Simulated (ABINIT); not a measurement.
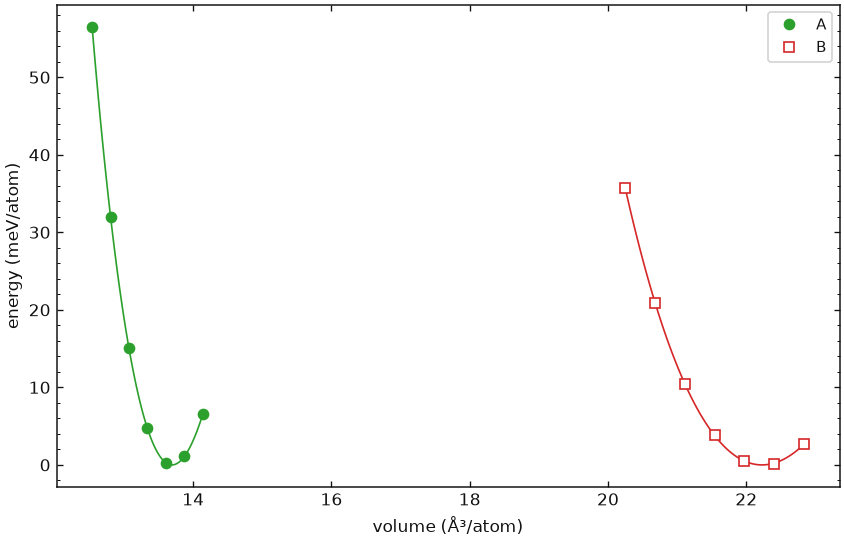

The figure compares two calculations of the energy against volume, each curve from its own zero. The first is for CaPd, space group Pm-3m (No. 221).

The cell holds 2 atoms.

How it was computed, with ABINIT 10.8.3: plane-wave DFT, no spin polarisation; energies at scaled volumes of the given cell, shape and fractions fixed, counted from the fit's minimum, third-order Birch-Murnaghan fit. Level: PBE.

| setting | value |
| --- | --- |
| k mesh | 8×8×8 |
| occupations | Fermi–Dirac |
| smearing width | 0.05 eV |
| potentials | JTH PAW PBE v2.0 |
| wave cutoff | 598.7 eV |
| program settings | ecut fine grid 1197.3 eV |

In the second, Ca is replaced by Cu on all its sites, which gives CuPd in the same structure. The second calculation uses wave cutoff 707.496 eV and k mesh 9×9×9.

Q: Which of A and B is the second calculation, and what did the change do?

A: A. The equilibrium volume falls from 22.23 to 13.69 Å³/atom (−38 %) and the bulk modulus rises from 54.1 to 154.8 GPa (+186 %).

For both, limits of the calculation: pressures at fixed basis lie under the slope of the energies.

V0 and the bulk modulus come from third-order Birch–Murnaghan fits.

Of two timed runs behind this (PBE equation of state; inputs of 2 atoms), the shorter needed 6.5 min of wall time and the longer 6.6 min, on one thread of Arm Neoverse V1. Launch command: `abinit run.abi > log 2>&1`. The hosts were shared, so the times are rough.
